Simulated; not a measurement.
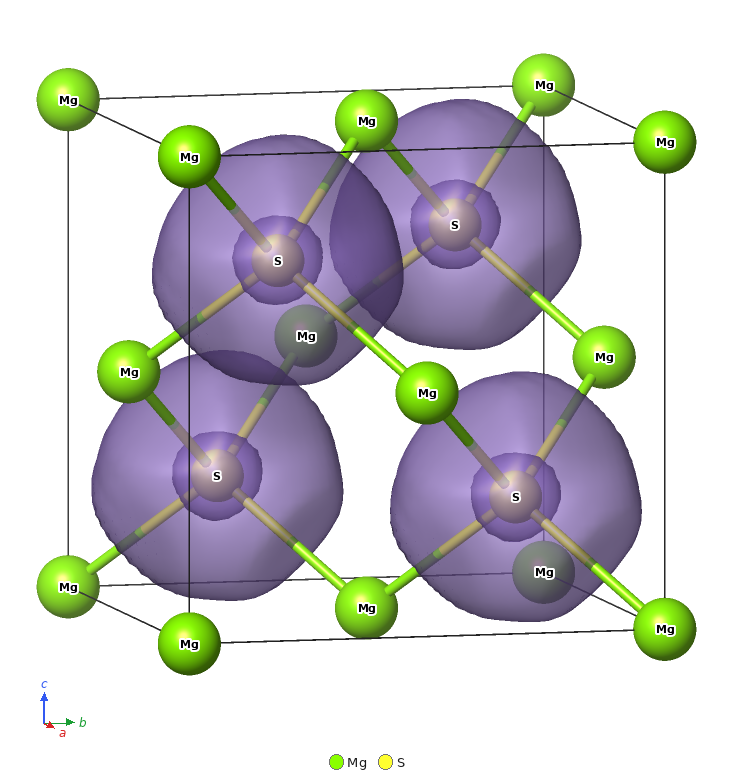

*MgS. Isosurface of the electron localisation function at 0.65 (purple), seen slightly off an axis. Core shells and regions of very low density are left out. Sticks mark near contacts.*

Space group F-43m; a structure from a database of computed crystals, not necessarily the ambient phase.

These are results of DFT PBEsol, scalar-relativistic, plane waves, PAW, not measurements.

Input file:

```
crystal:
  lattice:
    - [0.0, 2.8331200468, 2.8331200468]
    - [2.8331200468, 0.0, 2.8331200468]
    - [2.8331200468, 2.8331200468, 0.0]
  atoms:
    - { symbol: Mg, position: [0.0, 0.0, 0.0] }
    - { symbol: S, position: [0.75, 0.75, 0.75] }
basis:
  ecutwfc: 420
kpoints:
  mp_grid: { grid: [8, 8, 8] }
hamiltonian:
  xc: pbesol
scf:
  occupations: { method: gaussian, width: 0.02 }
output:
  forces: true
  stress: true
  eigenvalues: true
  write_density: true
  write_potential: true
  elf: true
  volumetric_format: npy
relax:
  adjacent_minimum: "off"
  f_tol: 0.005
  max_steps: 80
  cell: { stress_tol: 0.05 }
```

Launched as:

```sh
dft run input.yaml --threads 2 --pin off --max-ram 5120MiB --backend cpu --events-out ev --progress --plain --runs-dir out
```

Below, planes, directions and counts refer to the conventional cell (a = 5.65 Å, b = 5.65 Å, c = 5.65 Å, α = 90.00°, β = 90.00°, γ = 90.00°).

The fields are those of the relaxed geometry.

Q: Describe the localisation domains.

A: The ELF exceeds this value in four regions wrapped around S (the valence shell of each), counted in one cell of 8 atoms. Any copies at cell faces, edges or corners count once. Along the contacts the grid gives the following. Mg–S (2.45 Å): the ELF peaks at about 0.90 in the valence shell of S, 0.9 Å from its nucleus, and falls to about 0.05 next to Mg (a largely ionic contact).

Q: Does the calculation give a band gap?

A: It is gapped, with a Kohn–Sham gap of 3.3 eV on the k-point mesh (the band edges may lie off the mesh, which would make the gap smaller).

Time and hardware: a run of the PBEsol cell relaxation behind this (2 atoms in its input) took 4.2 s (wall time) on 2 threads of Intel Xeon Platinum 8488C (Sapphire Rapids), with a peak memory of 0.38 GiB. The host was shared with other jobs. The program was a development build.
